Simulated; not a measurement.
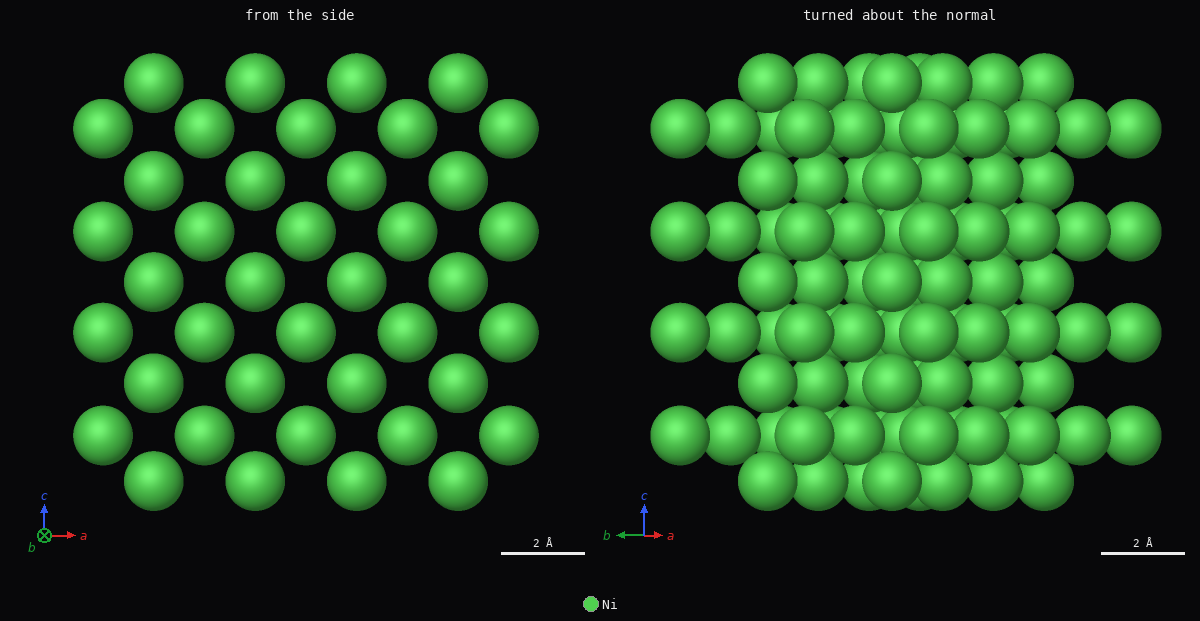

A spheres-only picture of a periodic slab, seen from the side and turned about the normal. The surface normal points up in side views; the vacuum is left out. 4×2 cells are drawn in the plane, with atoms at the edges repeated.

The cell holds 9 Ni. The slab was cut from bulk Ni (Fm-3m).

**What height do the atoms span?**

About 10 Å from the lowest to the highest atom.

**What is the stacking of atomic planes, top to bottom?**

Nine planes: Ni / Ni / Ni / Ni / Ni / Ni / Ni / Ni / Ni.

**Index the surface.**

(1 1 0).

Computed with DFT PBEsol, scalar-relativistic, plane waves, PAW. Settings: a basis cut at 420 eV, Brillouin-zone sampling on a 14×10×1 mesh, Gaussian smearing of 0.1 eV, collinear spins.

**Estimate the work function for the two faces.**

4.65 eV on both faces.

Origin of the cell: a structure based on an entry of the Crystallography Open Database, from which, or from its relaxed cell, a slab was cut. The atoms were relaxed in a fixed cell with the program, DFT PBEsol, scalar-relativistic, plane waves, PAW.

Time and hardware: the PBEsol relaxation behind this (9 atoms in its input) took 17 min on 2 threads of Arm Neoverse V2, with a peak memory of 1.5 GiB. Launch command: `dft run input.yaml --threads 2 --pin off --max-ram 5120MiB --backend cpu --events-out ev --progress --plain --runs-dir out`. The host was shared with other jobs. The program was a development build.
